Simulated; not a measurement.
YHg: several calculations on one system

### Relaxation

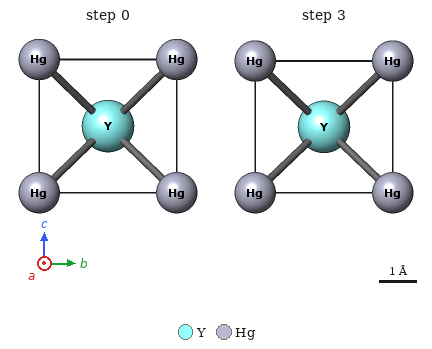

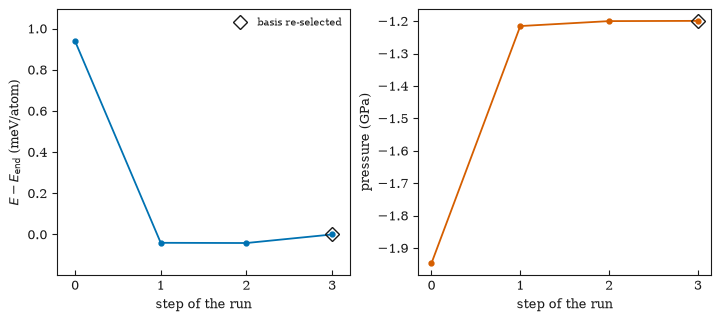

First and last geometry of a relaxation of crystalline YHg (set up in P4/mmm), with the history of the run. A ball-and-stick model of the cell of the calculation, seen along the a axis.

Case: biaxial strain in the a-b plane of +2.0 %; c and atoms relaxed.

All numbers below come from DFT PBEsol, scalar-relativistic, plane waves, PAW. Settings: plane-wave cutoff 420 eV; k-point mesh 14 × 14 × 14; occupations gaussian; smearing width 0.1 eV; no spin polarisation; cell relaxed at fixed a, b, gamma; force threshold 0.008 eV/Å; at most 40 steps.

**Did the run converge, and what did it change?**

It converged. No atom moves by more than 0.005 Å relative to the cell. Cell: a = b unchanged at 3.739 Å, c 3.622 → 3.581 Å (−1.1 %). Volume −1.1 %. Near-neighbour distances that change, for instance: Y–Y 3.622 → 3.581 Å, Hg–Y 3.205 → 3.193 Å. The space group stays P4/mmm (No. 123). After 2 accepted moves (3 points after the start) the energy has fallen by 0.9 meV per atom. All forces vanish by symmetry, so only the cell relaxes. The pressure goes from −1.95 to −1.20 GPa. At 1 point the geometry stayed and the basis and grid were re-selected for the new cell (energy shift of less than 0.05 meV per atom at most each time). Cost: 46 s on 1 thread of Arm Neoverse V2, with other jobs on the host, peak memory 0.51 GiB.

| step | E − E(0), meV/atom | pressure, GPa | volume, Å³/atom | note |
| --- | --- | --- | --- | --- |
| 0 | 0.00 | -1.95 | 25.322 |  |
| 1 | -0.98 | -1.22 | 25.042 |  |
| 2 | -0.98 | -1.20 | 25.036 |  |
| 3 | -0.94 | -1.20 | 25.036 | same geometry, new basis |

### Relaxation

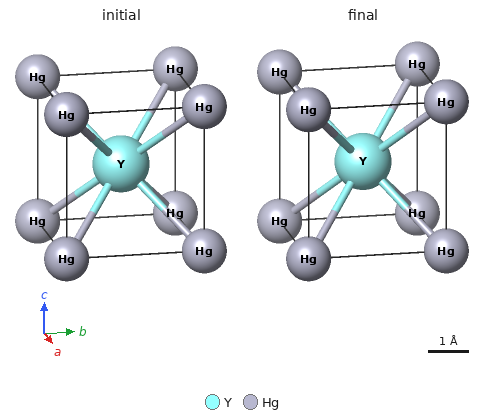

The structure of crystalline YHg (set up in P4/mmm) before (left) and after (right) a relaxation, at one scale.

A ball-and-stick model of the cell of the calculation, seen slightly off an axis.

Case: biaxial strain in the a-b plane of -4.0 %; c and atoms relaxed.

Computed with an electronic-structure code, DFT PBEsol, scalar-relativistic, plane waves, PAW.

The input:
```yaml
crystal:
  lattice:
    - [3.5193504287, 0.0, 0.0]
    - [0.0, 3.5193504287, 0.0]
    - [0.0, 0.0, 3.7539737906]
  atoms:
    - { symbol: "Y", position: [0.5, 0.5, 0.5] }
    - { symbol: Hg, position: [0.0, 0.0, 0.0] }
basis:
  ecutwfc: 420
kpoints:
  mp_grid: { grid: [14, 14, 14] }
hamiltonian:
  xc: pbesol
scf:
  occupations: { method: gaussian, width: 0.1 }
output:
  forces: true
  stress: true
  eigenvalues: true
relax:
  adjacent_minimum: "off"
  f_tol: 0.008
  max_steps: 40
  cell: { stress_tol: 0.015, fix: [a, b, gamma] }
```

Launched with:
```bash
dft run input.yaml --threads 1 --pin off --max-ram 2560MiB --backend cpu --events-out ev --progress --plain --runs-dir out
```

Q: Describe what moved and what it gained.

A: No atom moves by more than 0.005 Å relative to the cell. The volume changes by +3.3 %, with a = b unchanged at 3.519 Å, c 3.754 → 3.878 Å (+3.3 %). Near-neighbour distances that change, for instance: Y1–Hg2 3.117 → 3.155 Å. The space group stays P4/mmm (No. 123). The energy falls by 8.2 meV per atom in 3 accepted moves (4 points after the start). All forces vanish by symmetry, so only the cell relaxes. Pressure: 4.77 GPa at the start and 1.81 GPa at the end. At 1 point the geometry stayed and the basis and grid were re-selected for the new cell (energy shift of 0.1 meV per atom at most each time).

### A change

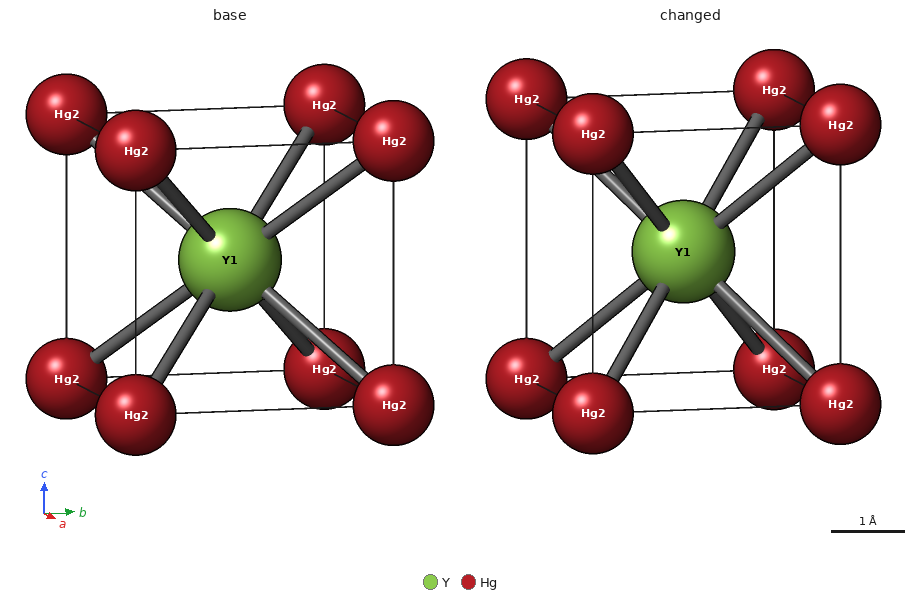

Left: a crystal of YHg (set up in Pm-3m). Right: the same structure after one change, at the same scale. The picture is a ball-and-stick view of the cell of the calculation, seen slightly off an axis.

All numbers below come from DFT PBEsol, scalar-relativistic, plane waves, PAW. Settings: plane-wave cutoff 420 eV; k-point mesh 14 × 14 × 14; occupations gaussian; smearing width 0.1 eV; no spin polarisation.

Which change leads from the left to the right?

Answer. Biaxial strain in the a–b plane, −4.0 %, is applied. The c axis and the atoms are relaxed.

What does the change do?

Answer. The energy rises by 18.2 meV per atom. The pressure goes from 0.0 to 1.8 GPa. The principal stresses (compression positive) are 0.0 GPa along c and 2.7 GPa across it. The volume changes by −2.5 %, with a = b 3.666 → 3.519 Å (−4.0 %), c 3.666 → 3.878 Å (+5.8 %). No atom moves by more than 0.005 Å relative to the cell. Among the bonded contacts that change: Y–Y 3.666 → 3.519 to 3.878 Å, Hg–Y 3.175 → 3.155 Å. The space group (tolerance 0.01 Å) goes from Pm-3m (No. 221) to P4/mmm (No. 123).

### Series

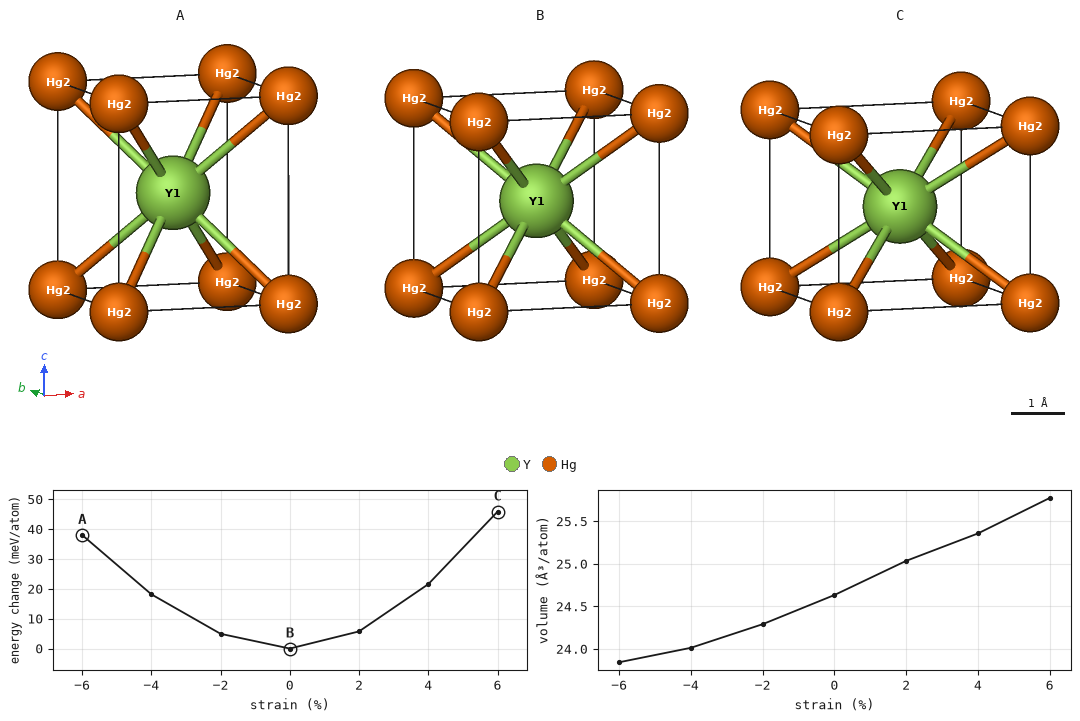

Members of a series of calculations on crystalline YHg (set up in Pm-3m), marked on the first curve. The picture is a ball-and-stick view of the cell of the calculation, seen slightly off an axis.

Computed with DFT PBEsol, scalar-relativistic, plane waves, PAW. (plane-wave cutoff 420 eV; k-point mesh 14 × 14 × 14; occupations gaussian; smearing width 0.1 eV; no spin polarisation)

Question: Describe the series.

Answer: Biaxial strain in the a–b plane, c and atoms relaxed. A (strain −6.0 %): energy change 38.1 meV/atom, volume 23.84 Å³ per atom. B (strain 0.0 %): energy change 0.0 meV/atom, volume 24.63 Å³ per atom. C (strain 6.0 %): energy change 45.9 meV/atom, volume 25.78 Å³ per atom. The rest compares A with C. The drawn cell changes as follows: a = b 3.446 → 3.886 Å (+12.8 %), c 4.016 → 3.414 Å (−15.0 %); the volume changes by +8.1 %. Near-neighbour distances before and after: Y–Y 4.016 → 3.414 Å, Y–Y 3.446 → 3.886 Å, Hg–Y 3.157 → 3.235 Å.
